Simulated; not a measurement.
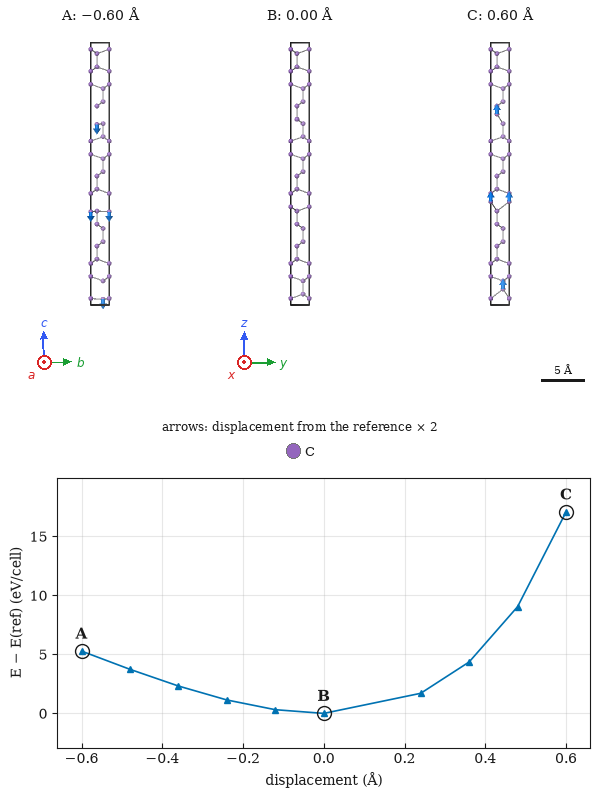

A scan of a crystal of C (R-3m): a C atom (one in each cell of 10 atoms) is moved along Cartesian [0 0 1], all else fixed. The lettered frames are marked on the plot. A ball-and-stick model of the conventional cell (3 times the calculation's cell), seen along the a axis. Blue arrows: displacements from the reference. Lengths and directions refer to the drawn axes.

All numbers below come from an electronic-structure code, DFT LDA, scalar-relativistic, plane waves, PAW. Settings: plane-wave cutoff 420 eV; k-point mesh 12 × 12 × 12; occupations gaussian; smearing width 0.05 eV; no spin polarisation. Energies (free energies at the smearing named) are counted from the relaxed crystal.

> Read off the main features of the energy profile.

Of the computed points the lowest is at the displacement 0.00 Å, 0.00 eV/cell. At the ends of the scan the energy is 5.28 eV/cell (−0.60 Å) and 17.07 eV/cell (0.60 Å). A fit over the points gives a curvature at zero of about 49 eV/Å². The well is lopsided: at ±0.60 Å the energy is 3.2 times higher on the positive side. At the highest point the shortest interatomic distance is 0.95 Å, against 1.53 Å in the reference. The distortion takes the space group from R-3m to R3m. The band gap on the mesh, 4.54 eV in the reference, closes at −0.60 Å, 0.60 Å.

The computed points:

| displacement (Å) | E − E(ref) (eV/cell) |
| --- | --- |
| −0.60 | 5.28 |
| −0.48 | 3.73 |
| −0.36 | 2.32 |
| −0.24 | 1.14 |
| −0.12 | 0.31 |
| 0.00 | 0.00 |
| 0.24 | 1.70 |
| 0.36 | 4.36 |
| 0.48 | 9.05 |
| 0.60 | 17.07 |

Time and hardware: 10 of the runs behind this (LDA single point; inputs of 10 atoms) took 12 to 23 s of wall time each (median 15 s), on 2 threads of Arm Neoverse V2. Launch command: `dft run input.yaml --threads 2 --pin off --max-ram 5120MiB --backend cpu --events-out ev --progress --plain --runs-dir out`. The hosts were shared, and the program was a development build.
